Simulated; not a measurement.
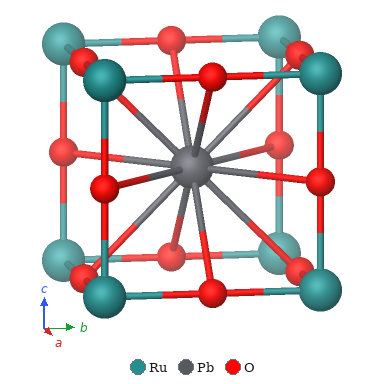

System: RuPbO₃, space group Pm-3m (No. 221). The picture shows the cell.

The given structure:
```yaml
crystal:
  lattice:
    - [4.00014, 0.00000, 0.00000]
    - [0.00000, 4.00014, 0.00000]
    - [0.00000, 0.00000, 4.00014]
  atoms:
    - { symbol: Ru, position: [0.00000, 0.00000, 0.00000] }
    - { symbol: Pb, position: [0.50000, 0.50000, 0.50000] }
    - { symbol: O, position: [0.00000, 0.00000, 0.50000] }
    - { symbol: O, position: [0.00000, 0.50000, 0.00000] }
    - { symbol: O, position: [0.50000, 0.00000, 0.00000] }
```

Input of one of the runs behind the figure:
```
crystal:
  lattice:
    - [4.000143, 0.0, 0.0]
    - [0.0, 4.000143, 0.0]
    - [0.0, 0.0, 4.000143]
  atoms:
    - { symbol: Ru, position: [0.0, 0.0, 0.0], spin: 1.0 }
    - { symbol: Pb, position: [0.5, 0.5, 0.5] }
    - { symbol: O, position: [0.0, 0.0, 0.5] }
    - { symbol: O, position: [0.0, 0.5, 0.0] }
    - { symbol: O, position: [0.5, 0.0, 0.0] }
basis:
  ecutwfc: 420
kpoints:
  mp_grid: { grid: [10, 10, 10] }
hamiltonian:
  xc: pbe
scf:
  occupations: { method: gaussian, width: 0.1 }
  lower_state_search: "off"
output:
  forces: true
  stress: true
  eigenvalues: true
  populations: true
magnetization:
  spin_polarized: true
relax:
  adjacent_minimum: "off"
  f_tol: 0.01
  max_steps: 60
  cell: { stress_tol: 0.05 }
```

Run as:
```bash
dft run input.yaml --threads 1 --pin off --max-ram 2560MiB --backend cpu --events-out ev --progress --plain --runs-dir out
```

How it was computed, with an electronic-structure code: several magnetic starts of one crystal ranked with cell and atoms relaxed in each order, signs over the magnetic atoms (u up, d down), a propagation vector with a half doubling the cell with reversed moments; plane-wave DFT of a periodic cell. Level: PBE.

```csv
setting,value
cell charge,0 e
exact exchange fraction,0
potentials,PAW default
wave cutoff,420 eV
k mesh,10x10x10
k shift,none
occupation rule,Gaussian
occupation width,0.1 eV
```

The k mesh is that of the cell as given; doubled cells use half as many points along the doubled vectors; key: 1 = non-magnetic; 2 = ferromagnetic; 3 = antiferromagnetic doubled q=(0 0 1/2).

What does the calculation give for the energy above the lowest of each magnetic start?

Among these starts the lowest is no. 2; the next, no. 3, is 5.8 meV/atom higher.

```csv
magnetic start,energy above the lowest (meV/atom),largest site moment (μB),final order
no. 1,18.0,0.000,non-magnetic
no. 2,0.0,0.843,ferromagnetic
no. 3,5.8,0.785,antiferromagnetic
```

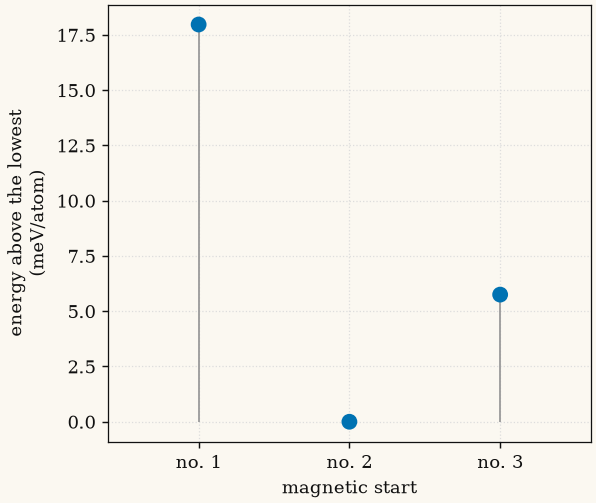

Cost: 3 timed runs behind this (PBE cell relaxation; inputs of 5 to 10 atoms) took 31 s to 4 min of wall time each, on one thread of Intel Xeon at 2.6 GHz (Ice Lake). The hosts were shared, and the program was a development build.
